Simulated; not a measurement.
System: AlIr (space group Pm-3m).

Computed with an electronic-structure code: plane-wave DFT, no spin polarisation; energies at scaled volumes of the given cell, shape and fractions fixed, counted from the fit's minimum, third-order Birch-Murnaghan fit. All runs: no spin polarisation.

- k mesh: 9×9×9
- occupations: Fermi–Dirac
- smearing width: 0.05 eV
- potentials: built-in PAW

Settings that differ: r2SCAN: density cutoff 2000 eV, wave cutoff 500 eV; LDA: density cutoff 1680 eV, wave cutoff 420 eV.

Describe the result: the energy against volume, with one curve for each functional. The cases: r2SCAN; LDA.

The fitted equilibrium volumes, smallest first, are LDA 13.080, r2SCAN 13.394 Å³/atom. The fitted bulk moduli, smallest first, are r2SCAN 251.1, LDA 258.8 GPa.

r2SCAN:
```tsv
volume (Å³/atom)	energy (meV/atom)
12.62	39.05
12.89	16.00
13.16	3.37
13.43	0.06
13.70	5.08
13.96	17.56
14.23	36.70
```

LDA:
```tsv
volume (Å³/atom)	energy (meV/atom)
12.62	13.89
12.89	2.30
13.16	0.37
13.43	7.08
13.70	21.46
13.96	42.71
14.23	70.04
```

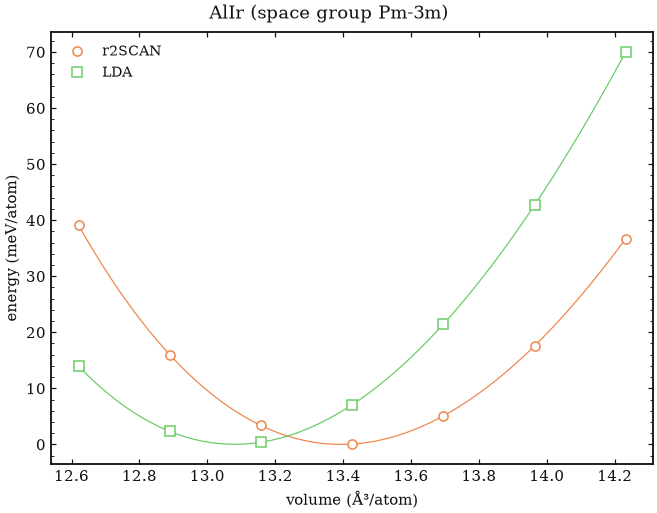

Time and hardware: 16 timed runs behind this (inputs of 2 atoms) needed 0.95 to 15 s of wall time each (median 2 s), on one thread of Intel Xeon at 2.3 GHz. The hosts were shared with other jobs. The program was a development build.
